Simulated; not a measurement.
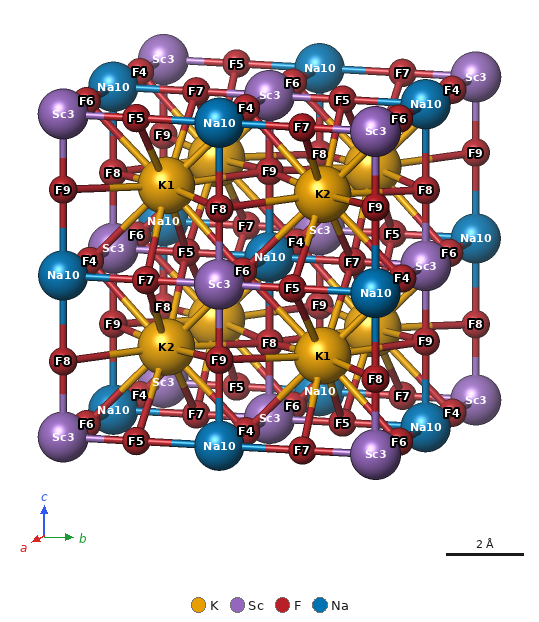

**Figure 1.** The structure (ball-and-stick view of the cell 4 times as large as that of the calculation, set on its symmetry axes, seen slightly off an axis; atoms are numbered from 1 in the order of the input).

## Two runs on K2NaScF6

System: K2NaScF6 (Fm-3m, 10 atoms in the cell).
Method of run 1: DFT with PBE, PAW plane waves, no spin polarisation.

The structure derives from an entry of the Crystallography Open Database. Text and figures count atoms from 1; the logs count them from 0 in places.

### Input, run 1
```yaml
crystal:
  lattice:
    - [0.0, 4.260331, 4.260331]
    - [4.260331, 0.0, 4.260331]
    - [4.260331, 4.260331, 0.0]
  atoms:
    - { symbol: K, position: [0.25, 0.25, 0.25] }
    - { symbol: K, position: [0.75, 0.75, 0.75] }
    - { symbol: Sc, position: [0.0, 0.0, 0.0] }
    - { symbol: F, position: [0.7658, 0.2342, 0.2342] }
    - { symbol: F, position: [0.2342, 0.7658, 0.2342] }
    - { symbol: F, position: [0.2342, 0.7658, 0.7658] }
    - { symbol: F, position: [0.7658, 0.2342, 0.7658] }
    - { symbol: F, position: [0.2342, 0.2342, 0.7658] }
    - { symbol: F, position: [0.7658, 0.7658, 0.2342] }
    - { symbol: Na, position: [0.5, 0.5, 0.5] }
  symmetry: { tolerance: 0.0003 }
kpoints:
  mp_grid: { grid: [4, 4, 4], shift: [0, 0, 0] }
magnetization:
  spin_polarized: false
scf:
  occupations: { method: fermi_dirac }
hamiltonian:
  pseudopotentials: { kind: paw }
  xc: pbe
basis:
  ecutwfc: 420
output:
  forces: true
  stress: true
  eigenvalues: true
```

Command:
```bash
dft run input.yaml --threads 1 --pin off --max-ram 2560MiB --backend cpu --events-out ev --progress --plain --runs-dir out
```

Hardware: 1 thread of an x86-64 CPU, shared host.

### Output, shortened to warnings, some set-up lines, iterations and results (run 1)
```
Basis set: ecut = 420 eV, 2975 PW (Γ), exchange–correlation on 90×90×90 points (8 copies of the dense FFT grid, shifted against one another)
Symmetry: 48 space group operations
k-points: 8 of 64
Initial density: superposition of atomic densities (neutral atoms: chi_scale 0, normalization atom), corrected by the library's trained network
[...]
SCF iter   1: F=—  HF=-11564.385877 eV  |F-HF|=—  |Δ(HF+E_count)|=         —  Δρ=4.78e-4  dr2=1.98e-4  ethr=1.77e-3  ⟨swp⟩=7.1  Hψ=1716  notcnv=0
SCF iter   2: F=—  HF=-11564.385798 eV  |F-HF|=—  |Δ(HF+E_count)|=   7.85e-5  Δρ=2.25e-4  dr2=4.26e-5  ethr=2.47e-7  ⟨swp⟩=2.1  Hψ=784  notcnv=0
SCF iter   3: F=—  HF=-11564.386078 eV  |F-HF|=—  |Δ(HF+E_count)|=   2.80e-4  Δρ=8.22e-5  dr2=1.16e-5  ethr=5.33e-8  ⟨swp⟩=2.0  Hψ=627  notcnv=0
SCF iter   4: F=—  HF=-11564.386083 eV  |F-HF|=—  |Δ(HF+E_count)|=   5.54e-6  Δρ=4.83e-5  dr2=3.20e-6  ethr=1.45e-8  ⟨swp⟩=2.0  Hψ=612  notcnv=0
SCF iter   5: F=—  HF=-11564.386082 eV  |F-HF|=—  |Δ(HF+E_count)|=   1.15e-6  Δρ=1.36e-5  dr2=1.13e-7  ethr=4.00e-9  ⟨swp⟩=2.8  Hψ=706  notcnv=0
SCF iter   6: F=-11564.386083 eV  HF=-11564.386083 eV  |F-HF|=2.58e-8  |Δ(HF+E_count)|=   6.74e-7  Δρ=2.77e-6  dr2=6.29e-9  ethr=1.25e-10  ⟨swp⟩=8.5  Hψ=1496  notcnv=0
SCF 1 converged in 6 iterations: F = -11564.386083 eV  dr2 = 6.29e-9
SCF converged after 6 iterations
Free energy (F): -11564.386083 eV
Harris-Foulkes:  -11564.386083 eV  (|F-HF|=2.58e-8)
Internal energy: -11564.386083 eV  (E = F + TS)
E sigma→0 (E₀):  -11564.386083 eV
Fermi energy:    5.082607 eV
--- Per-component energies (eV) ---
  E_band       = -810.147232
  E_kinetic    = 2137.215794
  E_local      = -7038.650412  (includes V_loc(G=0)·N_el)
  E_nonlocal   = 658.153520
  E_hartree    = 2585.217050
  E_xc         = -898.611778
  E_vxc        = -1130.558594  (∫ρ·V_xc dr)
  E_paw        = -3983.667284  (= ΣΔE_a)
  E_vpaw       = -606.754315  (= ΣTr[D̂ρ^β])
  E_aug_tail   = 0.012255  (compensation charges beyond the density's cutoff)
  E_ewald      = -5024.055228
  E_smearing   = -0.000000  (= −TS)
  E_closure    = -0.000000  (closes the sum)
  Σ components = -11564.386083   (vs F -11564.386083, Δ=0.00e0)
--- Forces (eV/Å), atoms counted from 1 ---
  atom   1  K     -0.00000000    -0.00000000    -0.00000000
  atom   2  K      0.00000000    -0.00000000     0.00000000
  atom   3  Sc     0.00000000    -0.00000000    -0.00000000
  atom   4  F      0.43588215    -0.00000000     0.00000000
  atom   5  F      0.00000000     0.43588215     0.00000000
  atom   6  F     -0.43588215    -0.00000000     0.00000000
  atom   7  F     -0.00000000    -0.43588215    -0.00000000
  atom   8  F     -0.00000000     0.00000000     0.43588215
  atom   9  F      0.00000000     0.00000000    -0.43588215
  atom  10  Na     0.00000000    -0.00000000     0.00000000
  max |Σ_I F_I| component: 1.67e-16 eV/Å
--- Stress (GPa, compression-positive) ---
        2.389678       0.000000       0.000000
       -0.000000       2.389678      -0.000000
       -0.000000      -0.000000       2.389678
  P = ⅓ Tr σ = 2.3897 GPa (23.897 kbar)
```

The input of run 2 differs as follows (lines with − go, lines with + come):
```diff
-  mp_grid: { grid: [4, 4, 4], shift: [0, 0, 0] }
+  mp_grid: { grid: [4, 4, 4], shift: [0.5, 0.5, 0.5] }
+  write_density: true
+  write_potential: true
+  elf: true
+  volumetric_format: npy
+total_charge: 1
```

What does this change do to the results?

The total energies belong to different systems, so their difference says nothing on which is more stable or more accurate. The pressure goes from 2.39 to 7.57 GPa. The largest force goes from 0.436 to 0.401 eV/Å. A charged cell is computed with a uniform neutralising background, so its energy and pressure depend on the cell and aren't those of a real crystal. The SCF takes 7 iterations against 6. The irreducible k-points go from 8 to 10.

### Output, shortened to warnings, some set-up lines, iterations and results (run 2)
```
Warning: crystal.symmetry: narrowed to the stabiliser of the k-point mesh — unitary ops 48 → 12; excluded 36 operations that carry a point of the 4×4×4 mesh (shift [0.5, 0.5, 0.5]) off the mesh (the run samples exactly the mesh kpoints.mp_grid names, as under crystal.symmetry.detect: false, and its converged state has the mesh's symmetry, not the crystal's; ε∞, the Born charges and the force …
Basis set: ecut = 420 eV, 2975 PW (Γ), exchange–correlation on 90×90×90 points (8 copies of the dense FFT grid, shifted against one another)
Symmetry: 12 space group operations
k-points: 10 of 64
Initial density: superposition of atomic densities (neutral atoms scaled as one to the charged cell's electrons: chi_scale 0, normalization atom), corrected by the library's trained network
[...]
SCF iter   1: F=—  HF=-11566.020456 eV  |F-HF|=—  |Δ(HF+E_count)|=         —  Δρ=2.60e-2  dr2=7.14e-1  ethr=1.77e-3  ⟨swp⟩=7.2  Hψ=2172  notcnv=0
SCF iter   2: F=—  HF=-11565.825300 eV  |F-HF|=—  |Δ(HF+E_count)|=   1.95e-1  Δρ=1.53e-2  dr2=2.69e-1  ethr=9.04e-4  ⟨swp⟩=3.0  Hψ=1073  notcnv=0  defer=50
SCF iter   3: F=—  HF=-11565.700427 eV  |F-HF|=—  |Δ(HF+E_count)|=   1.25e-1  Δρ=2.43e-3  dr2=7.60e-3  ethr=3.41e-4  ⟨swp⟩=3.1  Hψ=940  notcnv=0  defer=50
SCF iter   4: F=—  HF=-11565.700596 eV  |F-HF|=—  |Δ(HF+E_count)|=   1.69e-4  Δρ=1.06e-3  dr2=1.49e-3  ethr=9.62e-6  ⟨swp⟩=2.1  Hψ=883  notcnv=0  defer=50
SCF iter   5: F=—  HF=-11565.700459 eV  |F-HF|=—  |Δ(HF+E_count)|=   1.37e-4  Δρ=2.79e-4  dr2=9.19e-5  ethr=1.88e-6  ⟨swp⟩=2.0  Hψ=733  notcnv=0  defer=50
SCF iter   6: F=—  HF=-11565.700495 eV  |F-HF|=—  |Δ(HF+E_count)|=   3.65e-5  Δρ=6.53e-5  dr2=3.02e-6  ethr=1.16e-7  ⟨swp⟩=2.0  Hψ=900  notcnv=0  defer=50
SCF iter   7: F=-11565.700497 eV  HF=-11565.700497 eV  |F-HF|=7.06e-8  |Δ(HF+E_count)|=   1.07e-6  Δρ=9.02e-6  dr2=6.85e-8  ethr=1.27e-10  ⟨swp⟩=12.5  Hψ=3658  notcnv=0
SCF 1 converged in 7 iterations: F = -11565.700497 eV  dr2 = 6.85e-8
SCF converged after 7 iterations
Free energy (F): -11565.700497 eV
Harris-Foulkes:  -11565.700497 eV  (|F-HF|=7.06e-8)
Internal energy: -11565.412450 eV  (E = F + TS)
E sigma→0 (E₀):  -11565.556473 eV
Entropy (-TS):   -0.288046 eV (-28.805 meV/atom)
Fermi energy:    0.913908 eV
--- Per-component energies (eV) ---
  E_band       = -830.310621
  E_kinetic    = 2121.440071
  E_local      = -7013.139212  (includes V_loc(G=0)·N_el)
  E_nonlocal   = 657.272125
  E_hartree    = 2562.268127
  E_xc         = -888.356640
  E_vxc        = -1117.082628  (∫ρ·V_xc dr)
  E_paw        = -3980.853841  (= ΣΔE_a)
  E_vpaw       = -603.352827  (= ΣTr[D̂ρ^β])
  E_aug_tail   = 0.012149  (compensation charges beyond the density's cutoff)
  E_ewald      = -5024.055228
  E_smearing   = -0.288046  (= −TS)
  E_closure    = 0.000000  (closes the sum)
  E_deformation_potential = 12.833000  (in the stress; not in F)
  Σ components = -11565.700497   (vs F -11565.700497, Δ=0.00e0)
--- Forces (eV/Å), atoms counted from 1 ---
  atom   1  K     -0.00001140    -0.00001140    -0.00001140
  atom   2  K      0.00001140     0.00001140     0.00001140
  atom   3  Sc     0.00000000     0.00000000     0.00000000
  atom   4  F      0.40084005    -0.00002788    -0.00002788
  atom   5  F     -0.00002788     0.40084005    -0.00002788
  atom   6  F     -0.40084005     0.00002788     0.00002788
  atom   7  F      0.00002788    -0.40084005     0.00002788
  atom   8  F     -0.00002788    -0.00002788     0.40084005
  atom   9  F      0.00002788     0.00002788    -0.40084005
  atom  10  Na     0.00000000    -0.00000000    -0.00000000
  max |Σ_I F_I| component: 1.11e-16 eV/Å
--- Stress (GPa, compression-positive) ---
        7.568214       0.001866       0.001866
        0.001866       7.568214       0.001866
        0.001866       0.001866       7.568214
  P = ⅓ Tr σ = 7.5682 GPa (75.682 kbar)
```

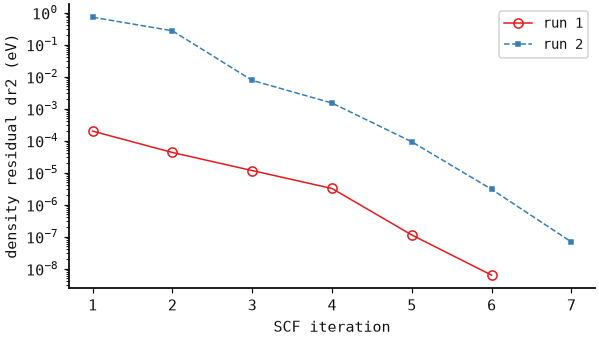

**Figure 2.** Convergence of the two runs: density residual dr2 against the SCF iteration. Run 1 takes 6 iterations in all, and run 2 takes 7.

### The two runs side by side

| quantity | run 1 | run 2 |
| --- | --- | --- |
| outcome | converged | converged |
| free energy per atom (eV) | −1156.4386 | −1156.5700 |
| energy per atom, smearing taken to zero (eV) | −1156.4386 | −1156.5556 |
| gap on the mesh (eV) | 6.91 | – |
| pressure (GPa) | 2.39 | 7.57 |
| largest force (eV/Å) | 0.436 | 0.401 |
| SCF iterations | 6 | 7 |
| irreducible k-points | 8 | 10 |
| plane waves at Γ | 2975 | 2975 |
| wall time (shared host) | 2.8 s | 5.3 s |

For run 2: Warnings: the k-point mesh lowers the symmetry that the run can use. The cell holds an odd number of electrons but the run has no spin polarisation, so it comes out as a metal.
